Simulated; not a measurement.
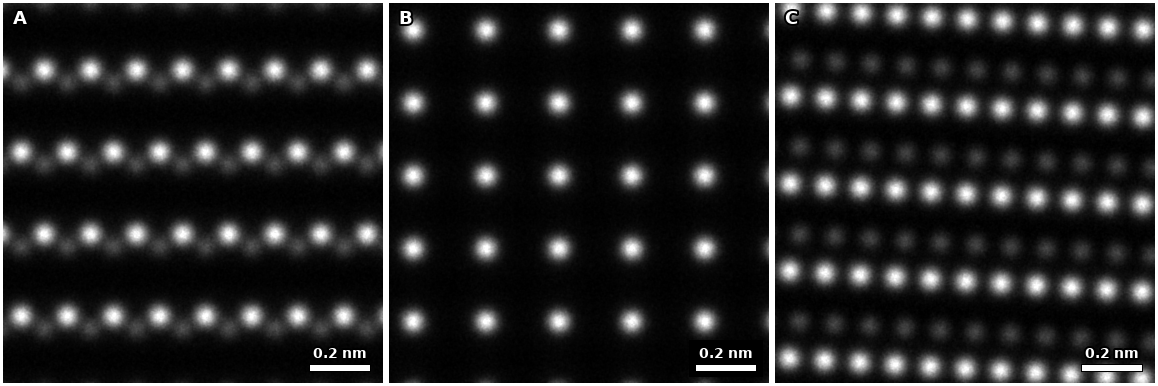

Three views of GeP (I4mm, No. 107) along different zone axes. Simulated incoherent Z contrast: every atom adds Z^1.8 spread by a probe of 0.57 Å full width; channelling and multiple scattering are left out. The probe carries 25 % of its weight in a tail 2.5 times as wide. Shot noise was added. Atomic positions: the end point of a relaxation with DFT PBEsol, scalar-relativistic, plane waves, PAW.

```yaml
crystal:
  lattice:
    - [3.52554, 0.00000, 0.00000]
    - [0.00000, 3.52554, 0.00000]
    - [0.00000, 0.00000, 5.61214]
  atoms:
    - { symbol: Ge, position: [0.00000, 0.00000, 0.00106] }
    - { symbol: P, position: [0.00000, 0.00000, 0.42594] }
    - { symbol: Ge, position: [0.50000, 0.50000, 0.50106] }
    - { symbol: P, position: [0.50000, 0.50000, 0.92594] }
```

### Match the panels to the zone axes [001], [210] and [211].

A is [210]: projected cell 1.58 × 2.91 Å, 106°, plane group cm. B is [001]: projected cell 2.49 × 2.49 Å, 90°, plane group p4mm. C is [211]: projected cell 1.21 × 2.99 Å, 93°, plane group p1.

Run time: the PBEsol cell relaxation behind this (2 atoms in its input) took 17 s on 4 threads (processor not recorded). The program was a development build.
